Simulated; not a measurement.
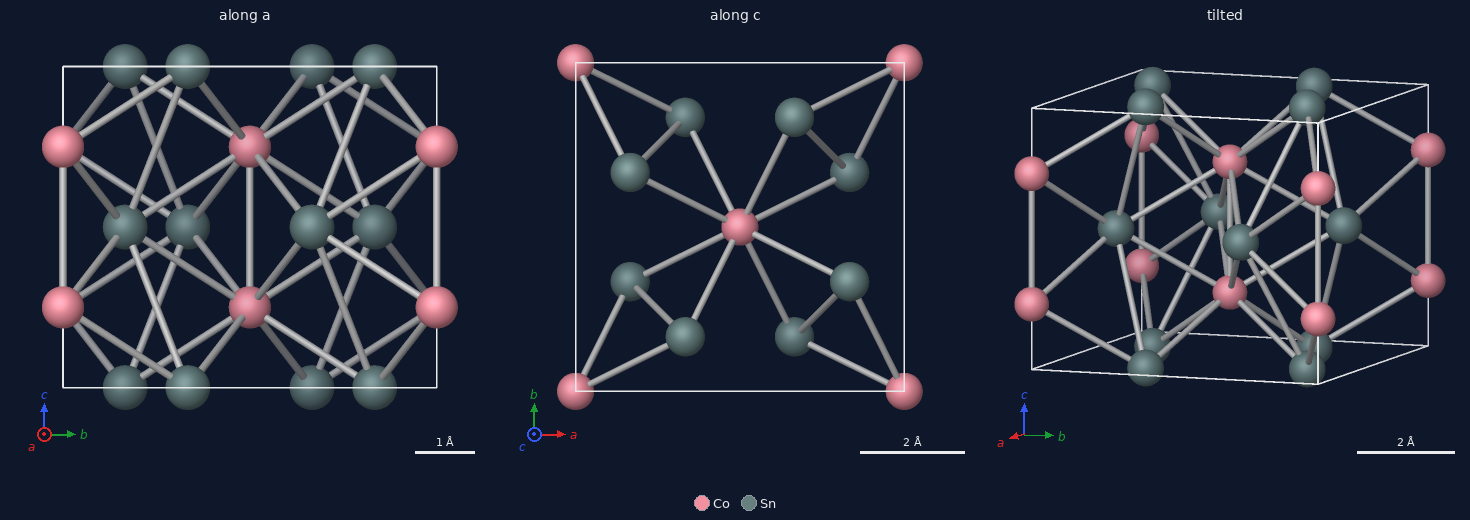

Ball-and-stick representation of a periodic structure, projected along the a axis, along the c axis and slightly off an axis. The frame is the conventional unit cell; atoms at its boundary are shown with their periodic copies.

The lattice constants are a = 6.38 Å, b = 6.38 Å, c = 5.48 Å, α = 90.00°, β = 90.00°, γ = 90.00°.

What ratio of elements does the structure have?

CoSn₂. The cell holds 4 Co, 8 Sn, counting shared atoms by their share.

Lattice type?

Body-centred tetragonal.

Give the space group.

I4/mcm (No. 140), with Co on 4a and Sn on 8h.

Its origin is a structure based on an entry of the Crystallography Open Database. It is drawn as it came out of a relaxation with DFT PBE, scalar-relativistic, plane waves, PAW.

A run of the PBE cell relaxation behind this (6 atoms in its input) took 88 s on 2 threads of Arm Neoverse V1, with a peak memory of 0.59 GiB. The host was shared, so the time is rough. The program was a development build.
